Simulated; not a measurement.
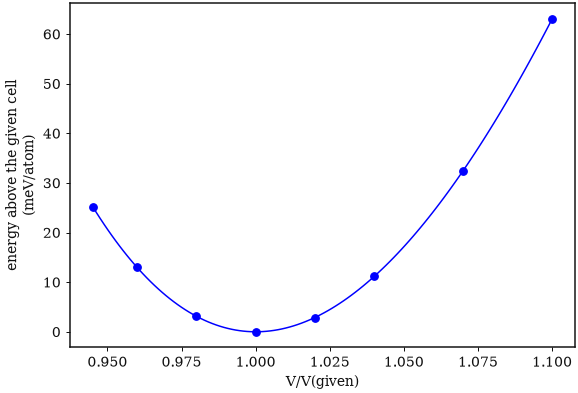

Plotted: energy above the given cell against V/V(given).

Method: plane-wave density functional theory, PAW datasets, Gaussian smearing 0.05 eV: equation of state, the given cell scaled in volume with shape and atoms relaxed at each volume (as far as symmetry leaves them free); third-order Birch-Murnaghan fit. Level: PBE, no spin polarisation.

### For which of these solids was it computed?
A. TaAs₂, C2/m (No. 12), 18.3 Å³/atom
B. PbSe, P6_3/mmc (No. 194), 30.5 Å³/atom
C. Ag₂O, Pn-3m (No. 224), 18.6 Å³/atom

A, TaAs₂: energy above the given cell from 0.00 meV/atom to 63.04 meV/atom, V0 18.31 Å³/atom, B0 132 GPa. The others give: PbSe, energy above the given cell from 0.00 meV/atom to 35.66 meV/atom, V0 30.48 Å³/atom, B0 44.3 GPa; Ag₂O, energy above the given cell from 0.00 meV/atom to 7.11 meV/atom, V0 18.58 Å³/atom, B0 69.9 GPa.

Run times: 21 of the runs behind this (inputs of 4 to 6 atoms) needed 1.6 to 54 s of wall time each (median 15 s), on 2 to 4 threads of Arm Neoverse V1 or Arm Neoverse V2. The hosts were shared, and the program was a development build.
